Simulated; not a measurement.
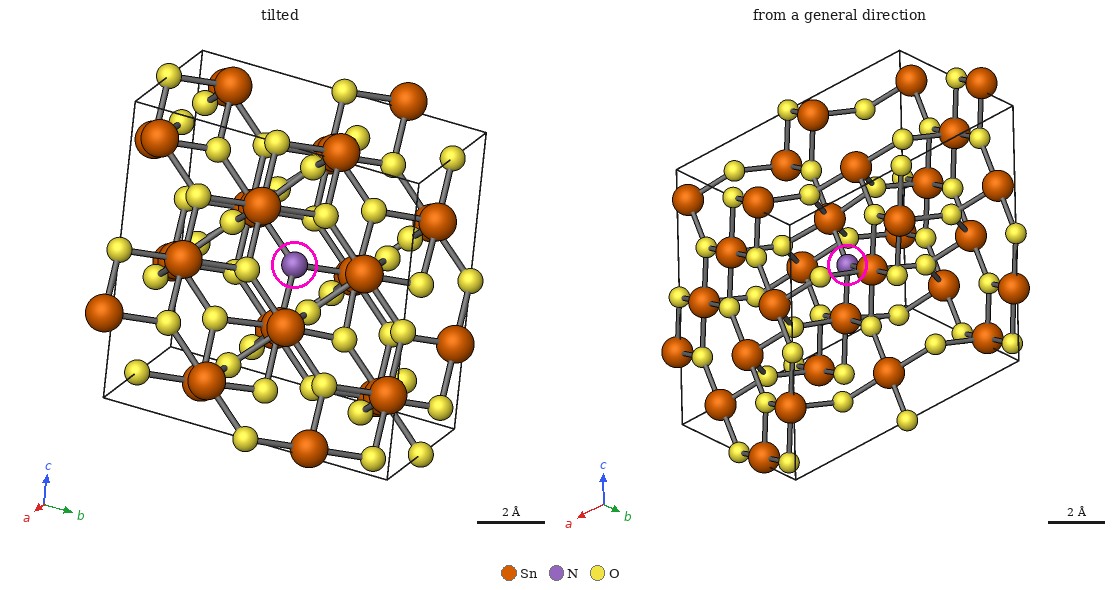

View slightly off an axis and from a general direction, drawn as a ball-and-stick model. The lines enclose the supercell; boundary atoms appear with their images. The host is SnO$_{2}$, in a cell of 48 sites, and the cell carries a charge of -1. A ring marks the defect's site.

Question: What kind of defect was put in?

Answer: Nitrogen on an oxygen site (a substitutional impurity). It is bonded to three Sn at about 2.0 Å.

The atoms were relaxed in the host's cell with DFT PBE, scalar-relativistic, plane waves, PAW.

Cost: a run of the PBE relaxation behind this (48 atoms in its input) took 2 min of wall time on 4 threads of Arm Neoverse V2, with a peak memory of 2.4 GiB. The machine was shared, so the time is rough. The program was a development build.
